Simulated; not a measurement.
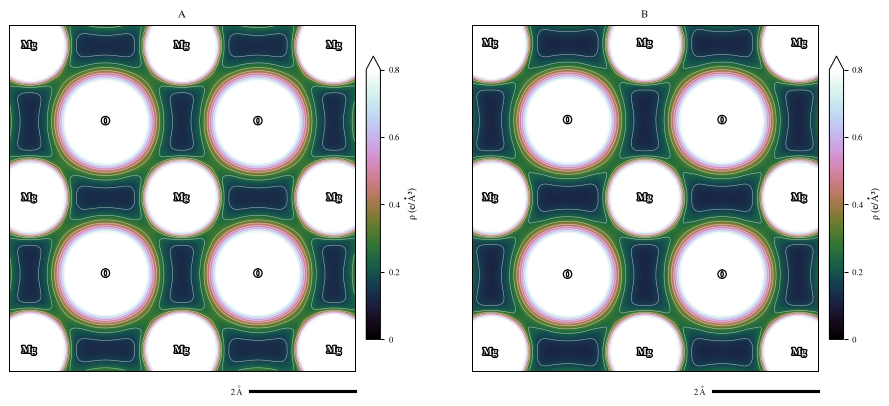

MgO. The valence charge density (pseudo) of two cells that differ in size, on the (101) plane of each (indices in the axes of the calculation cell), at one length scale and on one colour scale: B has 9.2 Å³ an atom and A 8.9.

All numbers below come from an electronic-structure code, Kohn-Sham DFT of a periodic cell, PBE, built-in PAW.

In a PAW calculation such maps are meaningful between the atoms, not at the nuclei.

Question: What changes from the larger cell to the smaller?

Answer: From the larger cell to the smaller, the shortest Mg–O contact goes from 2.10 to 2.07 Å, and the density at its midpoint from 0.34 to 0.36 e/Å³; the pressure goes from 7 to 15 GPa; the Kohn–Sham gap goes from 4.9 eV to 5.3 eV.

Timing: of two timed runs behind this (PBE single point; inputs of 2 atoms), the shorter took 1.7 s of wall time and the longer 2 s, on one thread of Intel Xeon at 2.3 GHz. The hosts were shared, and the program was a development build.
